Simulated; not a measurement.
System CdTe (space group P6_3mc, No. 186); source of the atomic positions: coordinates from a relaxation with DFT, r2SCAN+rVV10, plane waves, PAW.

```cif
data_structure
_symmetry_space_group_name_H-M 'P6_3mc'
_symmetry_Int_Tables_number 186
_cell_length_a 4.6028
_cell_length_b 4.6028
_cell_length_c 7.5519
_cell_angle_alpha 90.000
_cell_angle_beta 90.000
_cell_angle_gamma 120.000
_cell_volume 138.56
loop_
_atom_site_label
_atom_site_type_symbol
_atom_site_symmetry_multiplicity
_atom_site_Wyckoff_symbol
_atom_site_fract_x
_atom_site_fract_y
_atom_site_fract_z
_atom_site_occupancy
Cd1 Cd 2 b 0.33333 0.66667 0.00042 1
Te1 Te 2 b 0.33333 0.66667 0.37458 1
```

Describe how the polyhedra about Cd are linked (bonds: Cd–Te below 3.2 Å).

Cd: CdTe4 tetrahedron, sharing corners with twelve neighbours.

They form a three-dimensional framework of corner-sharing tetrahedra.

Centre to centre across a shared corner: 4.60 to 4.62 Å.

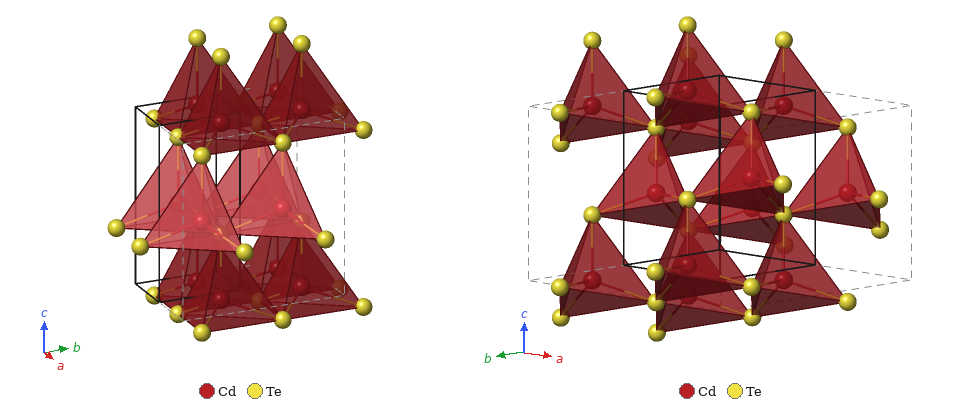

Polyhedra are drawn about Cd (bonds: Cd–Te below 3.2 Å); other atoms are plain spheres. Two views of the same piece.

Run time: the r2SCAN+rVV10 relaxation behind this (4 atoms in its input) took 43 s on 2 threads of AMD EPYC 7R13 (Zen 3), with a peak memory of 1.1 GiB. Launch command: `dft run input.yaml --threads 2 --pin off --max-ram 20275MiB --backend cpu --events-out ev --progress --plain --runs-dir out`. The host was shared, and the program was a development build.
